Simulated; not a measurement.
**Single-point calculation, with input and output: Ti16O23 (charge +2) (part 1 of 3)**

- system: Ti16O23 (defect cell, 39 atoms in the cell, total charge +2)
- method: DFT PBE, scalar-relativistic, plane waves, PAW, spin-polarised

The structure derives from a Materials Project entry. Figures and captions count atoms from 1; the log counts them from 0 in places.

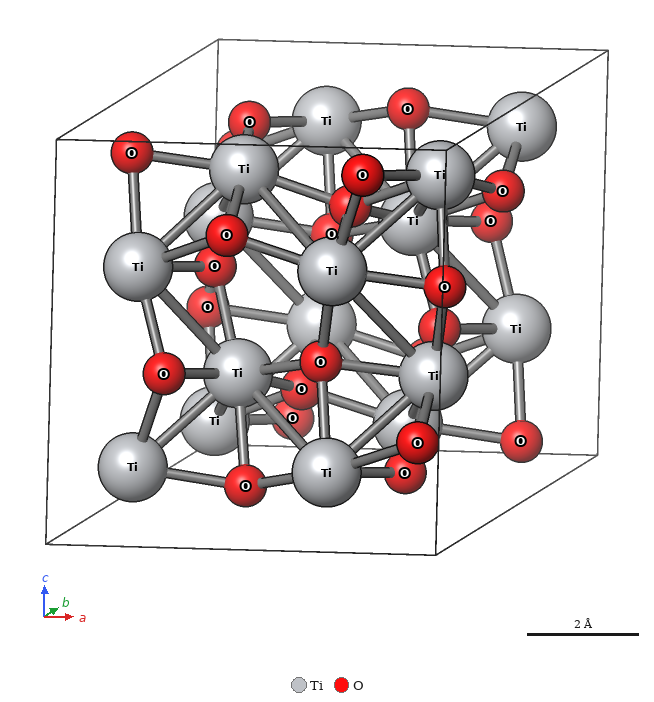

Figure 1. The structure as given in the input (ball-and-stick view of the cell of the calculation, seen slightly off an axis). An atom can appear more than once, as a periodic image. Near neighbours in the periodic cell (some may lie outside the picture): Ti has 5 O at 1.99 to 2.09 Å and 4 Ti at 2.59 to 3.00 Å; Ti has 6 O at 1.98 to 2.09 Å and 4 Ti at 2.65 to 3.00 Å; O has 4 Ti at 1.98 to 2.09 Å.

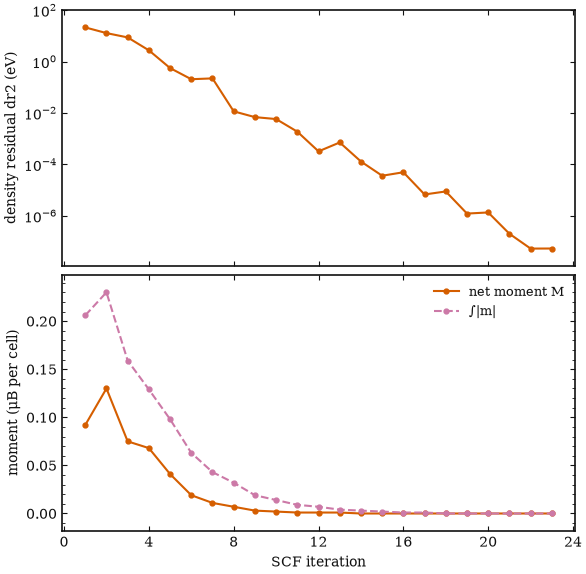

Figure 2. Convergence of the self-consistent field: density residual dr2 and magnetic moment against the SCF iteration. The residual comes down, with one marked jump up, by a factor of about 2, at step 13. The net moment goes from 0.1 to 0.0 μB per cell, and ∫|m| falls to zero.

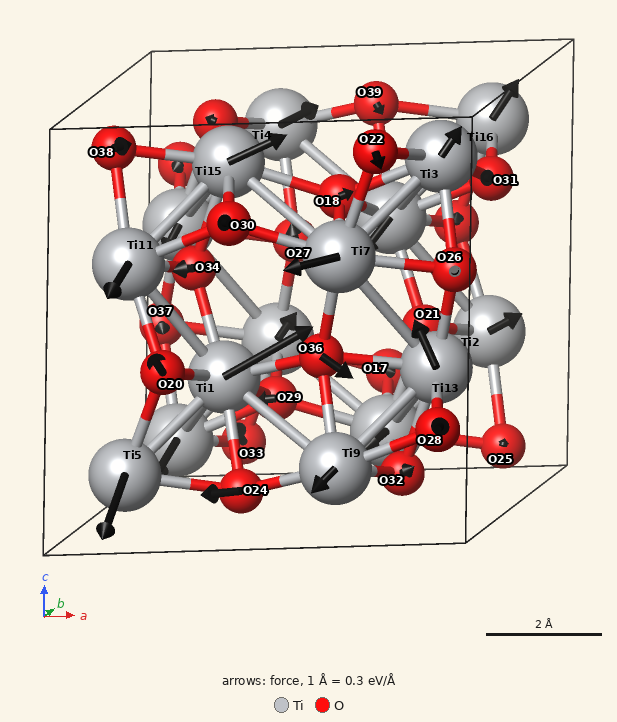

Figure 3. Forces on the atoms as black arrows (ball-and-stick view of the cell of the calculation, seen slightly off an axis; atoms are numbered from 1 in the order of the input). The largest act on Ti1, Ti5 (0.55 eV/Å); Ti11, Ti15 (0.34 eV/Å); Ti4, Ti10, Ti13 (0.32 eV/Å); Ti7 (0.31 eV/Å), among others. The geometry is not a stationary point of this energy.

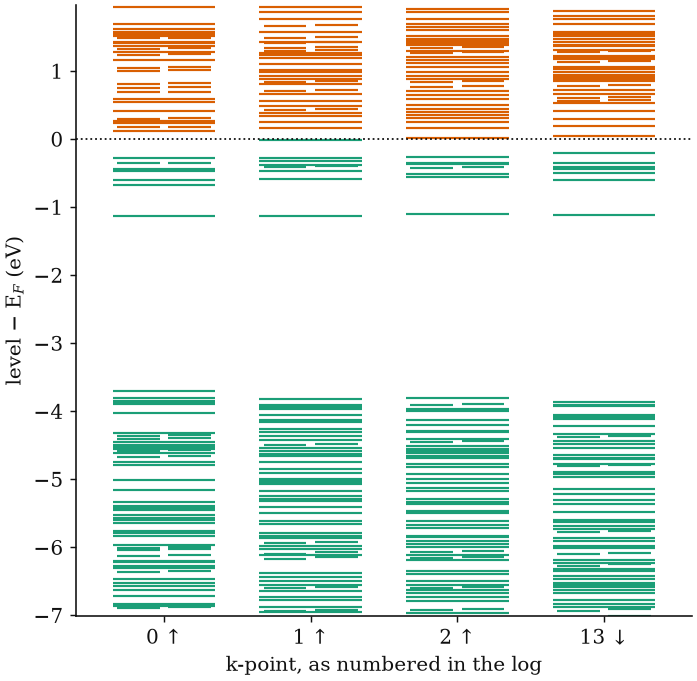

Figure 4. Kohn–Sham levels near the Fermi level (dotted) at the few k-points that the log prints; levels within 0.02 eV of each other stand side by side. The system is metallic on the full mesh.

The input and output of the run follow.

### Input
```yaml
crystal:
  lattice:
    - [-5.106831, -2.94843, 4.592336]
    - [5.106831, -2.94843, 4.592336]
    - [0.0, 5.89686, 4.592336]
  atoms:
    - { symbol: Ti, position: [0.3393396891, 0.347013943, 0.3459410387], spin: 0.2 }
    - { symbol: Ti, position: [0.8466023748, 0.8460459957, 0.3465066591] }
    - { symbol: Ti, position: [0.8454053189, 0.3455401429, 0.8490046564] }
    - { symbol: Ti, position: [0.3460006008, 0.8460211317, 0.846322188] }
    - { symbol: Ti, position: [0.1523884911, 0.1600234397, 0.1548984694], spin: 0.2 }
    - { symbol: Ti, position: [0.6533919043, 0.6529052801, 0.1543001129] }
    - { symbol: Ti, position: [0.6533745441, 0.1534997727, 0.6544140313] }
    - { symbol: Ti, position: [0.153968878, 0.6540465701, 0.6518621904] }
    - { symbol: Ti, position: [0.6524956068, 0.1530841884, 0.1572503945] }
    - { symbol: Ti, position: [0.1564914488, 0.6569466373, 0.1468428931], spin: 0.2 }
    - { symbol: Ti, position: [0.1535730279, 0.15776052, 0.6506290323] }
    - { symbol: Ti, position: [0.6537632668, 0.6525758429, 0.655110494] }
    - { symbol: Ti, position: [0.8424762323, 0.3429347434, 0.3540296161], spin: 0.2 }
    - { symbol: Ti, position: [0.3464012908, 0.8469081048, 0.3434458524] }
    - { symbol: Ti, position: [0.3416610207, 0.3459302654, 0.8501888786] }
    - { symbol: Ti, position: [0.8468780967, 0.8457022161, 0.8456184355] }
    - { symbol: O, position: [0.5956323953, 0.903738739, 0.250479116] }
    - { symbol: O, position: [0.5924349779, 0.4047289788, 0.7509894863] }
    - { symbol: O, position: [0.0947429578, 0.9069046159, 0.7498435051] }
    - { symbol: O, position: [0.2546803303, 0.0910421139, 0.4057081913] }
    - { symbol: O, position: [0.7534376297, 0.5916033989, 0.4065014248] }
    - { symbol: O, position: [0.7498211021, 0.0924830948, 0.9088675561] }
    - { symbol: O, position: [0.2504819828, 0.5955696141, 0.9018836932] }
    - { symbol: O, position: [0.4082675939, 0.2446132364, 0.0951768991] }
    - { symbol: O, position: [0.9078873216, 0.7458570349, 0.0943714574] }
    - { symbol: O, position: [0.9038498124, 0.2491445646, 0.5990115412] }
    - { symbol: O, position: [0.4070283643, 0.7494797889, 0.591889499] }
    - { symbol: O, position: [0.9071986189, 0.0955280128, 0.2516928964] }
    - { symbol: O, position: [0.4038285467, 0.5921465843, 0.2489788526] }
    - { symbol: O, position: [0.4052317249, 0.0941734989, 0.7504507829] }
    - { symbol: O, position: [0.9066095081, 0.5928214258, 0.7505543812] }
    - { symbol: O, position: [0.7511685175, 0.4049621213, 0.0972415929] }
    - { symbol: O, position: [0.2549011099, 0.906354547, 0.0940475075] }
    - { symbol: O, position: [0.2497239135, 0.4064664414, 0.5930740948] }
    - { symbol: O, position: [0.7510835764, 0.905287186, 0.5941488732] }
    - { symbol: O, position: [0.5931102432, 0.2445010918, 0.4067384552] }
    - { symbol: O, position: [0.0945427639, 0.7481505544, 0.4036239714] }
    - { symbol: O, position: [0.0929219619, 0.2496267619, 0.9077256208] }
    - { symbol: O, position: [0.5942426578, 0.7483036243, 0.9065889799] }
magnetization:
  spin_polarized: true
total_charge: 2
basis:
  ecutwfc: 420
  fft_grid_basis: typed
kpoints:
  mp_grid: { grid: [3, 3, 3] }
hamiltonian:
  xc: pbe
  pseudopotentials: { kind: paw }
scf:
  occupations: { method: gaussian, width: 0.05 }
output:
  forces: true
  stress: false
  eigenvalues: true
  bader: true
  write_density: true
  volumetric_format: npy
  populations: true
```

Launch command:
```bash
dft run input.yaml --threads 4 --pin off --max-ram 10240MiB --backend cpu --events-out ev --progress --plain --runs-dir out
```

### What the program printed
```
Engine: dft, x86_64-unknown-linux-gnu
Pseudopotentials: kind: paw
Pseudopotential: Ti, paw, valence charge 12, recommended cutoff 420 eV (normal), Ti.paw
Pseudopotential: O, paw, valence charge 6, recommended cutoff 420 eV (normal), O.paw
Functional definition: PBE
  parameter kappa = 0.804
  parameter beta = 0.06672455060314922
  exchange = pbe_x(kappa = kappa, mu = beta*pi^2/3)
  correlation = pbe_c(beta = beta)
Crystal: 39 atoms, lattice volume = 414.885 Å³
Basis set: ecut = 420 eV, 8121 PW (Γ), exchange–correlation on 100×100×100 points (8 copies of the dense FFT grid, shifted against one another)
Bands: 204, of which v1, the nominal top of the filled ones, is band 164 counted from 1 (163 counted from 0)
Symmetry: 1 space group operations
Space group: P1 (ITA 1), of the structure as read, at distance tolerance 7.5e-5 Å
Magnetic group: BNS 1.1 (UNI 1), of the structure as read, at distance tolerance 7.5e-5 Å
k-points: 14 of 27 (time reversal used)
Non-local potential: Ti, projectors of the file, l = 0: 3, l = 1: 2, l = 2: 3, l = 3: 1
Non-local potential: O, projectors of the file, l = 0: 2, l = 1: 2, l = 2: 1
PAW form: soft (Blöchl's): semilocal exchange-correlation on the pseudo side does not see the compensation charge
PAW one-centre angular grid: Ti, 590 points (default); XC on 64 Gauss nodes
PAW one-centre angular grid: O, 110 points (default); XC on 64 Gauss nodes
Initial density: superposition of atomic densities (chi_scale 0.1, normalization cell, long waves kept (reshape's long-wave potential 0.24 eV rms))
Starting moments: Σ|m| = 0.8 μB on 4 of 39 sites
Initial wavefunctions: pseudopotential atomic-orbital guess
Functional: x = pbe(κ = 0.804, μ = 0.2195149727645171), c = pbe(β = 0.06672455060314922)
```

Timing: the run behind this (39 atoms in its input) took 3.6 min of wall time on 4 threads of Intel Xeon 6975P-C (Granite Rapids), with a peak memory of 2.9 GiB. The host was shared, so the time is rough. The program was a development build.
